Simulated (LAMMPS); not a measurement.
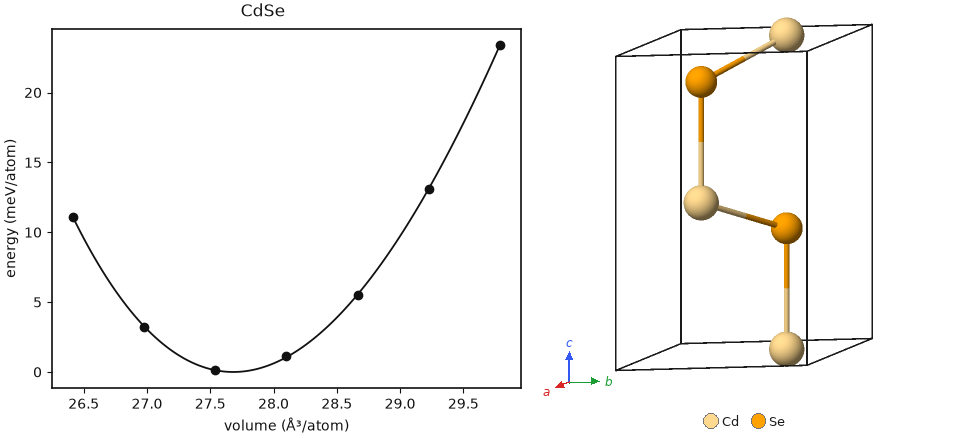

The picture above shows the energy against volume for CdSe, space group P6_3mc (No. 186). The conventional cell is drawn beside the plot.

Starting cell:
```cif
data_structure
_symmetry_space_group_name_H-M 'P 1'
_symmetry_Int_Tables_number 1
_cell_length_a 4.3000
_cell_length_b 4.3000
_cell_length_c 7.0200
_cell_angle_alpha 90.000
_cell_angle_beta 90.000
_cell_angle_gamma 120.000
_cell_volume 112.41
loop_
_atom_site_label
_atom_site_type_symbol
_atom_site_fract_x
_atom_site_fract_y
_atom_site_fract_z
_atom_site_occupancy
Cd1 Cd 0.66667 0.33333 0.50000 1
Cd2 Cd 0.33333 0.66667 0.00000 1
Se1 Se 0.66667 0.33333 0.88500 1
Se2 Se 0.33333 0.66667 0.38500 1
```

Method: interatomic potential or force field; energies at scaled volumes of the given cell, shape and fractions fixed unless a setting frees them, counted from the fit's minimum, third-order Birch-Murnaghan fit (LAMMPS 22 Jul 2025 update 4).

method analytic-bond-order; potentials CdTeSe.bop.table.

This calculation gives: equilibrium volume 27.68 Å³/atom and bulk modulus 55.1 GPa.

Now Se is replaced by Te on all its sites, which gives CdTe in the same structure. What happens?

The equilibrium volume rises from 27.68 to 34.09 Å³/atom (+23 %) and the bulk modulus falls from 55.1 to 37.0 GPa (−33 %).

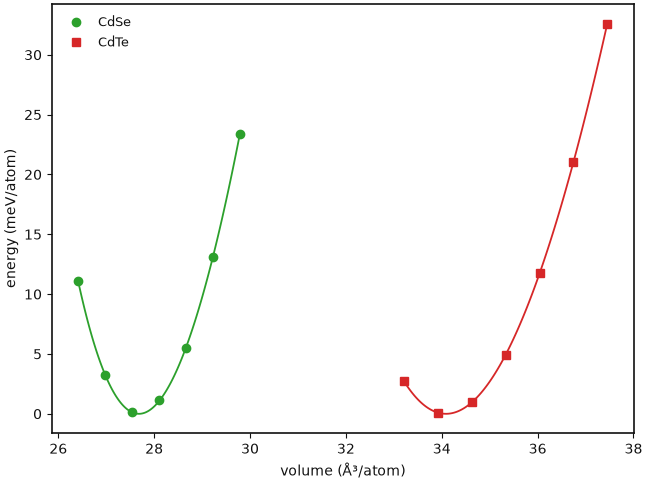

The two results together.

For both, limits of the calculation: the atomic fractions, and in a volume scan the shape, are frozen while scaling, which makes layered, chain and framework solids too stiff.

V0 and the bulk modulus come from third-order Birch–Murnaghan fits.

Time and hardware: of two timed runs behind this, the shorter took 0.12 s of wall time and the longer 0.22 s, on one thread of Arm Neoverse V1. Launch command: `lmp -in in.lammps -log none -nocite`. The hosts were shared with other jobs.
